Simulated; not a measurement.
Cell and atoms:

```
Nb N
1.0
     4.31017    0.00000    0.00000
     0.00000    4.31017    0.00000
     0.00000    0.00000    4.31017
Nb N
4 4
Direct
  0.50000 0.00000 0.00000
  0.50000 0.50000 0.50000
  0.00000 0.00000 0.50000
  0.00000 0.50000 0.00000
  0.00000 0.00000 0.00000
  0.00000 0.50000 0.50000
  0.50000 0.00000 0.50000
  0.50000 0.50000 0.00000
```

Q: What does this file describe?

A: The solid is NbN. Space group Fm-3m (No. 225), lattice face-centred cubic. The structure type is rock salt (NaCl type). One cell contains 4 Nb, 4 N, 8 atoms in all. About every Nb there are six N in an octahedral arrangement at 2.16 Å. The neighbours of N are six Nb in an octahedral arrangement at 2.16 Å. Not all metal-metal contacts are counted. The bonds build a three-dimensional framework.

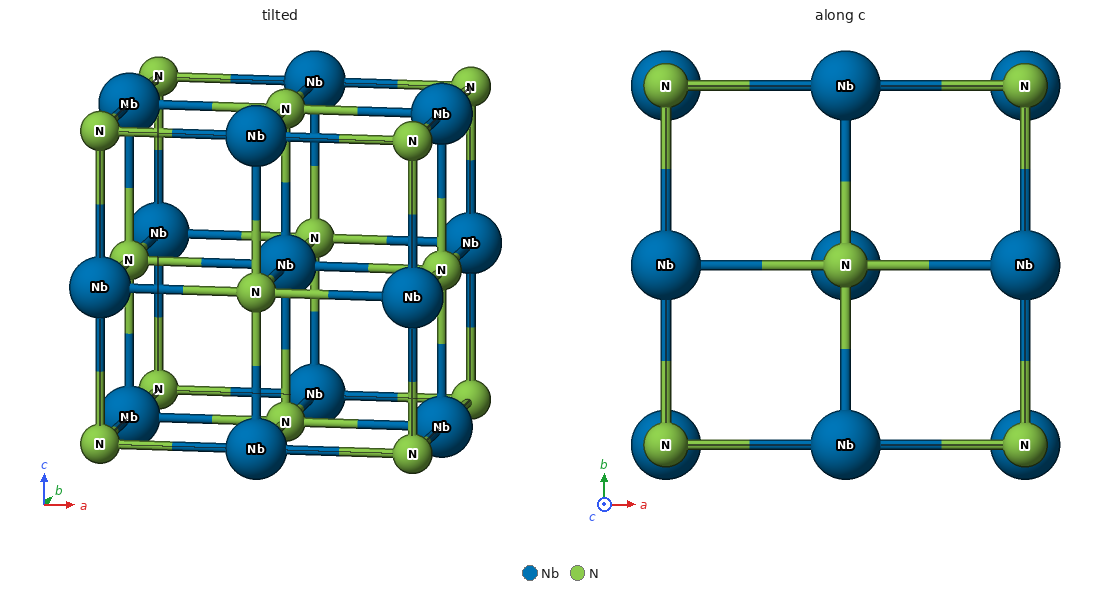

We look at a ball-and-stick model of the crystal slightly off an axis and along the c axis. The edges of the conventional unit cell are marked. Colours: niobium blue, nitrogen green.

The cell started as a structure as deposited in the Crystallography Open Database. The cell was then strained or its atoms displaced on purpose. It was run through an electronic-structure code as a DFT input.

At this level of theory the cell isn't at rest (compressed, at 28 GPa), so its distances can differ from those at equilibrium, the more so the softer the solid.

Run time: the PBE single point behind this (2 atoms in its input) needed 7.2 s of wall time on one thread (processor not recorded). The command was `dft run input.yaml --threads 1 --pin off --max-ram 1331MiB --backend cpu --events-out ev --progress --plain --runs-dir out`. The program was a development build.
